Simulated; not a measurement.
# CeZr5Si6O24 (cell with a defect): what the fields show

```
Ce Zr Si O
1.0
     0.00000    6.67752    0.00000
    -6.67752    0.00000    0.00000
     3.33876   -3.33876    9.03522
Ce Zr Si O
1 5 6 24
Direct
  0.33333 0.33333 0.66667
  0.99938 0.99938 0.99877
  0.66728 0.66728 0.33457
  0.58333 0.08333 0.16667
  0.24802 0.74802 0.49603
  0.91865 0.41865 0.83730
  0.50331 0.50331 0.00663
  0.16335 0.16335 0.32670
  0.83333 0.83333 0.66667
  0.08333 0.58333 0.16667
  0.74930 0.24930 0.49861
  0.41736 0.91736 0.83473
  0.25676 0.44638 0.89276
  0.91955 0.10456 0.20912
  0.58931 0.77323 0.54647
  0.02394 0.33881 0.04788
  0.69001 0.00630 0.38002
  0.35577 0.67897 0.71155
  0.02394 0.70907 0.04788
  0.69001 0.37372 0.38002
  0.35577 0.03257 0.71155
  0.28957 0.10456 0.20912
  0.95716 0.77323 0.54647
  0.63600 0.44638 0.89276
  0.56211 0.74712 0.12422
  0.22029 0.40991 0.44057
  0.89343 0.07736 0.78687
  0.32786 0.64273 0.28546
  0.98769 0.31089 0.62179
  0.66037 0.97666 0.95331
  0.95760 0.64273 0.28546
  0.63409 0.31089 0.62179
  0.29294 0.97666 0.95331
  0.22029 0.03067 0.44057
  0.89343 0.70951 0.78687
  0.56211 0.37710 0.12422
```

The SCF solution may not be the lowest one; Hubbard U of 5 eV on Ce f only; the program warned that a starting moment wasn't kept; spin-polarised, but the moments vanished.

Computed with DFT PBE+U, scalar-relativistic, plane waves, PAW.

In a PAW calculation such maps are meaningful between the atoms, not at the nuclei.

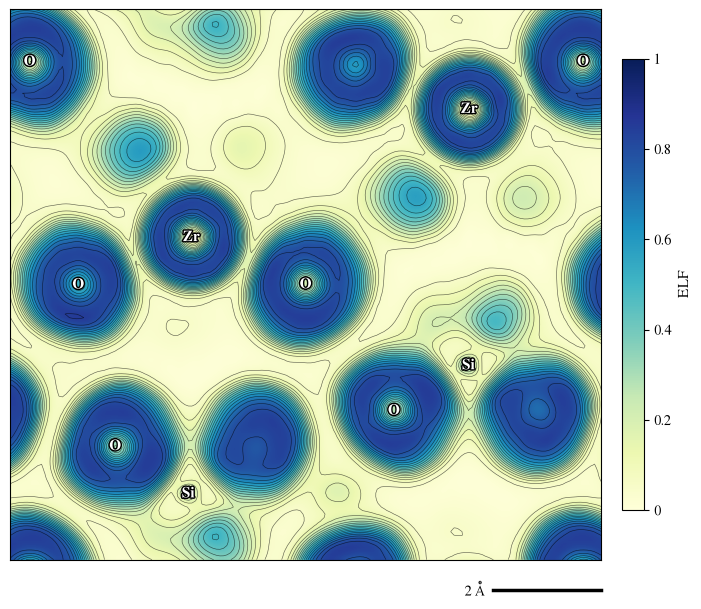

Figure 1. ELF on the (110) plane of the calculation cell.

Interpret the plot.

Answer. The plane passes through Zr, Si and O nuclei.
Atoms just off the plane (O, 0.3 Å away) can leave unmarked features too.
Si–O (1.63 Å): the ELF peaks at about 0.85 between the atoms; a shared but strongly polarised pair.
Zr–O (2.27 Å): the ELF peaks at about 0.85 in the valence shell of O, 0.7 Å from its nucleus, and drops to about 0.15 between the two atoms; no shared electron pair shows on this line.
The features right at Zr lie inside the PAW spheres, where the map follows smoothed inner orbitals and isn't to be read closely.

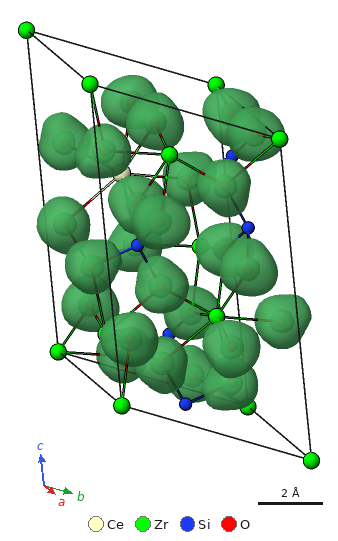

Figure 2. Isosurface of the ELF at 0.7 (green), seen slightly off an axis. Only the valence region is drawn (cores and ρ < 0.01 e/Å³ removed). Sticks mark near contacts.

Identify the bonds, lone pairs and shells in this picture.

Answer. The ELF exceeds this value in 24 regions on O in which the atom's valence shell and bonds are merged, counted in one cell of 36 atoms. Any copies at cell faces, edges or corners count once. Profiles from the grid: Si–O (1.62 Å): the ELF peaks at about 0.85 between the atoms; a polar covalent bond. Zr–O (2.13 Å): the ELF peaks at about 0.85 in the valence shell of O, 0.6 Å from its nucleus, and drops to about 0.20 between the two atoms; no shared electron pair shows on this line.

Timing: the PBE+U relaxation behind this (36 atoms in its input) took 38 s of wall time on 8 threads of Arm Neoverse V1, with a peak memory of 2.4 GiB. Launch command: `dft run input.yaml --threads 8 --pin off --max-ram 16384MiB --backend cpu --events-out ev --progress --plain --runs-dir out`. The host was shared with other jobs. The program was a development build.
